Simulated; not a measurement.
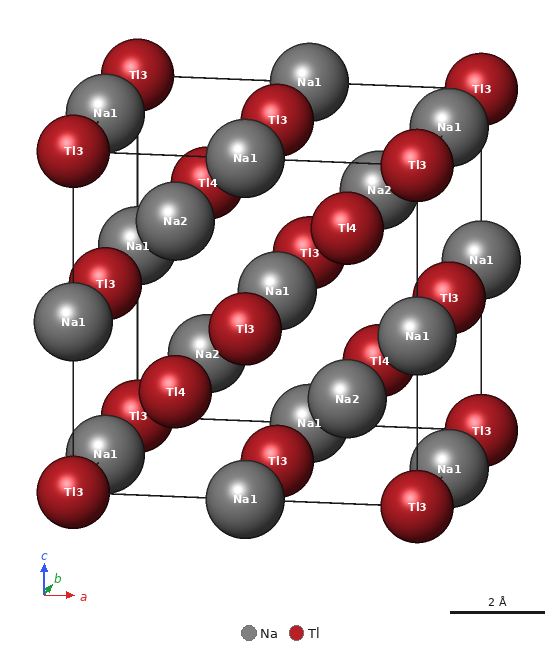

The starting point is crystalline NaTl (set up in Fd-3m). The picture is a spheres-only view of the conventional cell (4 times the calculation's cell), seen slightly off an axis. Lengths and directions refer to the drawn axes.

These are results of an electronic-structure code, DFT, PBEsol, all-electron PAW with datasets made for the crystal, scalar-relativistic, not measurements. (plane-wave cutoff 240 eV; k-point mesh 10 × 10 × 10; occupations fermi dirac; smearing width 0.05 eV; no spin polarisation)

Change: All lengths are scaled by +1.3 % (volume +4.0 %), the atoms keeping their fractional coordinates. No relaxation follows.

Input file:
```yaml
crystal:
  lattice:
    - [0.0, 3.7844543211, 3.7844543211]
    - [3.7844543211, 0.0, 3.7844543211]
    - [3.7844543211, 3.7844543211, 0.0]
  atoms:
    - { symbol: Na, position: [0.5, 0.5, 0.5] }
    - { symbol: Na, position: [0.75, 0.75, 0.75] }
    - { symbol: Tl, position: [0.0, 0.0, 0.0] }
    - { symbol: Tl, position: [0.25, 0.25, 0.25] }
kpoints:
  mp_grid: { grid: [10, 10, 10] }
scf:
  occupations: { method: fermi_dirac, width: 0.05 }
hamiltonian:
  xc: pbesol
  pseudopotentials: { kind: all_electron, datasets: crystal }
output:
  forces: true
  stress: true
  eigenvalues: true
  efg: { contact_densities: true }
```

Run as
```bash
dft run input.yaml --threads 1 --pin off --max-ram 4096MiB --backend cpu --events-out ev --progress --plain --runs-dir out
```

Question: What does the calculation give for the changed structure?

Answer: Among the bonded contacts that change: Na–Na 3.235 → 3.277 Å, Na–Tl 3.235 → 3.277 Å, Tl–Tl 3.235 → 3.277 Å. The space group stays Fd-3m (No. 227). Energy change: +2.4 meV per atom. Pressure: 0.1 GPa before, −0.7 GPa after. All forces vanish by symmetry.

Of two timed runs behind this (inputs of 4 atoms), the shorter needed 19 s of wall time and the longer 29 s, on one thread of Arm Neoverse V1. The hosts were shared with other jobs. The program was a development build.
